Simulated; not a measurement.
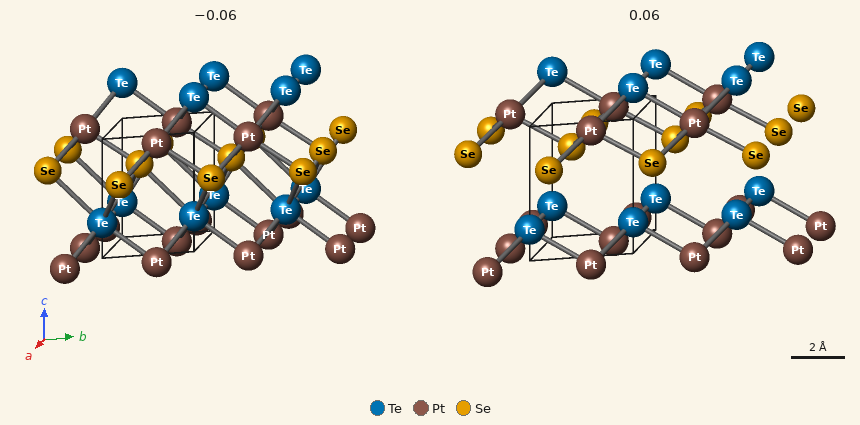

Crystalline TePtSe (set up in P3m1), under equal strain along all axes (cell held, atoms relaxed), with energies (extrapolated to zero smearing) counted from the relaxed crystal, which is the row at zero. The picture shows the first and the last member. A ball-and-stick model of the cell of the calculation, repeated 1 × 2 × 1 with one cell outlined, seen slightly off an axis.

Computed with an electronic-structure code: DFT PBEsol, scalar-relativistic, plane waves, PAW. (plane-wave cutoff 420 eV; k-point mesh 12 × 12 × 8; occupations gaussian; smearing width 0.1 eV; no spin polarisation; atoms relaxed in a fixed cell; force threshold 0.008 eV/Å)

```csv
strain,energy (meV/atom),a (Å),c (Å)
−0.06,234.62,3.678,4.650
−0.04,94.85,3.756,4.749
−0.02,21.37,3.834,4.848
0.0,0.00,3.912,4.947
0.02,17.69,3.991,5.046
0.04,?,?,?
0.06,130.51,4.147,5.244
```

Fill in the missing row.

A parabola through three neighbouring rows (0.0, 0.02, 0.06) gives, with Lagrange weights, (−0.3333)(0.00) + (1.0000)(17.69) + (0.3333)(130.51) = 61.19 meV/atom. The calculation gives 63.83 meV/atom (a = 4.069 Å, c = 5.145 Å). The estimate is 2.64 meV/atom too low. From the first member to the last: Se–Te 2.875 → 3.709 Å, Pt–Se 2.475 → 2.658 Å, Pt–Te 2.565 → 2.704 Å.

The whole series:

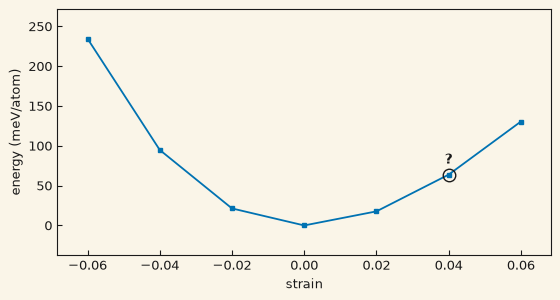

Wall time of the runs with 3 atoms in the input, where recorded: PBEsol single point, 21 s; PBEsol relaxation (6 runs), 80 s to 2.3 min each. They ran on one thread (processor not recorded). The times give a sense of scale, and aren't a controlled comparison. The program was a development build.
